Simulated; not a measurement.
Consider Ta$_{3}$Ti.

Input

```
crystal:
  lattice:
    - [-2.9665076467, 0.0, 0.0]
    - [-1.4832538233, -2.5690709826, 0.0]
    - [-1.4832538233, -0.8563569942, 9.6885734033]
  atoms:
    - { symbol: Ta, position: [1.0, 1.0, 0.0] }
    - { symbol: Ta, position: [0.25, 0.25, 0.25] }
    - { symbol: Ta, position: [0.5, 0.5, 0.5] }
    - { symbol: Ti, position: [0.75, 0.75, 0.75] }
basis:
  ecutwfc: 420
kpoints:
  mp_grid: { grid: [15, 15, 14] }
hamiltonian:
  xc: pbe
scf:
  occupations: { method: gaussian, width: 0.1 }
output:
  forces: true
  stress: true
  eigenvalues: true
  populations: true
  write_density: true
  write_potential: true
  elf: true
  volumetric_format: npy
relax:
  adjacent_minimum: "off"
  f_tol: 0.01
  max_steps: 45
  cell: { stress_tol: 0.05 }
```

Launched as:

```sh
dft run input.yaml --threads 2 --pin off --max-ram 5120MiB --backend cpu --events-out ev --progress --plain --runs-dir out
```

Below, planes, directions and counts refer to the conventional cell (a = 2.95 Å, b = 2.95 Å, c = 29.36 Å, α = 89.99°, β = 90.01°, γ = 120.00°).

The fields are those of the relaxed geometry.

Space group R-3m; computed without spin polarisation.

The calculation used DFT PBE, scalar-relativistic, plane waves, PAW.

Question: What will maps of the valence pseudo-density and electron localisation function show?

Answer: Ta–Ti (2.93 Å): ρ at the midpoint is about 0.23 e/Å³; the ELF is about 0.25 at the midpoint: no shared electron pair shows on this line.
Ta–Ta (3.03 Å): the density is about 0.25 e/Å³ at the midpoint; the ELF is about 0.30 at the midpoint.
The ELF has a maximum of about 0.70 in the space between the atoms, 1.8 Å from four Ta and Ti atoms, on no atom or two-centre bond.

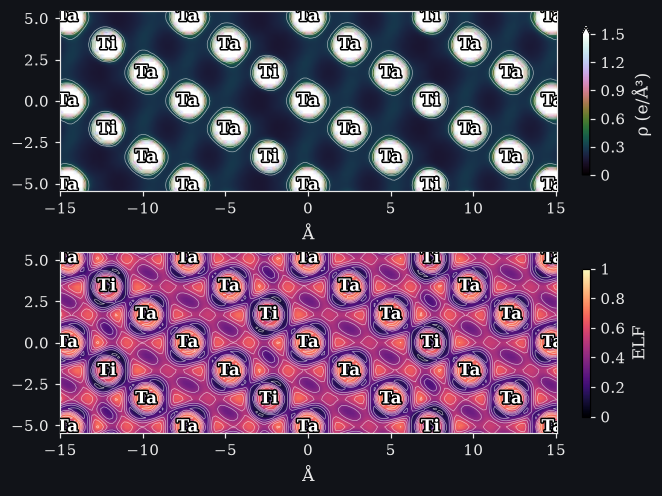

Computed valence pseudo-density and electron localisation function on the (110) plane of the conventional cell, in this order. 

In a PAW calculation such maps are meaningful between the atoms, not at the nuclei.

Cost: the PBE cell relaxation behind this (4 atoms in its input) needed 4.8 min of wall time on 2 threads of Arm Neoverse V2. The host was shared, so the time is rough. The program was a development build.
